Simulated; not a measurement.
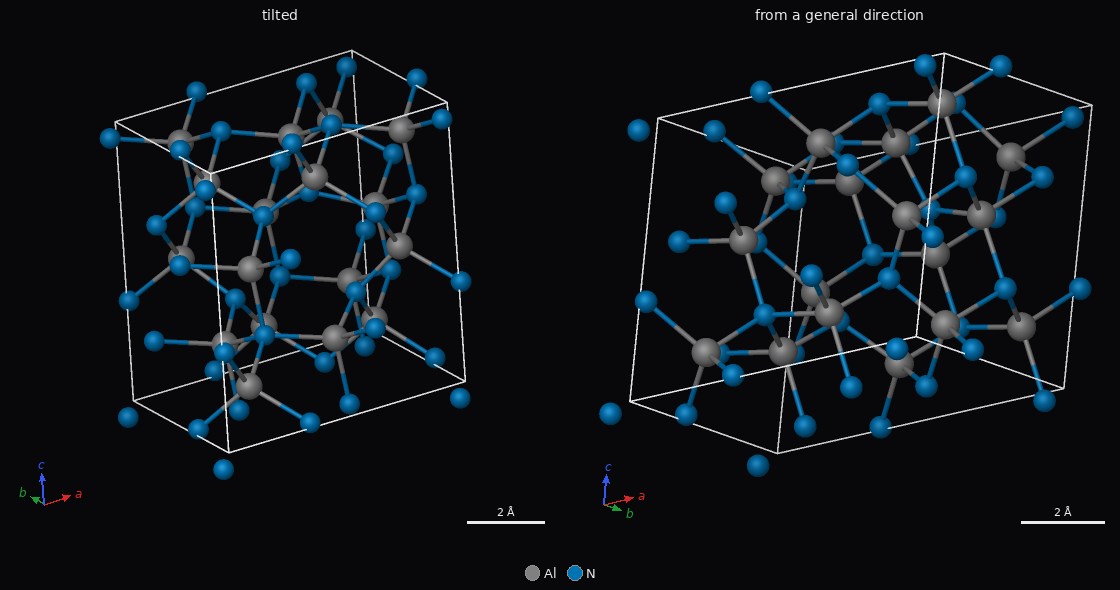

Drawn in the ball-and-stick manner and seen slightly off an axis and from a general direction. The lines enclose the supercell; boundary atoms appear with their images. The host is AlN, in a cell of 36 sites, and the cell carries a charge of -3.

### Where does the cell differ from the host, and how?

An aluminium vacancy. Around the empty site lie four N at about 2.1 to 2.2 Å.

Electronic-structure method: DFT PBEsol, scalar-relativistic, plane waves, PAW. Parameters: a cutoff energy of 420 eV, a 2×2×2 mesh of k-points, Gaussian smearing of 0.02 eV, collinear spins.

### Is there a net moment in the defective cell?

No net moment in this solution.

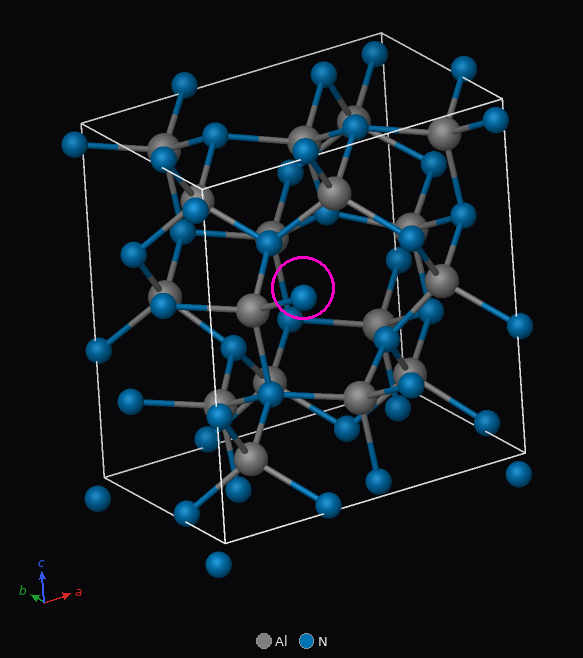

The same cell with a ring at the defect's site.

The atoms were relaxed in the host's cell with DFT PBEsol, scalar-relativistic, plane waves, PAW.

The PBEsol relaxation behind this (35 atoms in its input) took 24 s (wall time) on 8 threads of Intel Xeon Platinum 8581C (Emerald Rapids), with a peak memory of 1.7 GiB. The machine was shared, so the time is rough. The program was a development build.
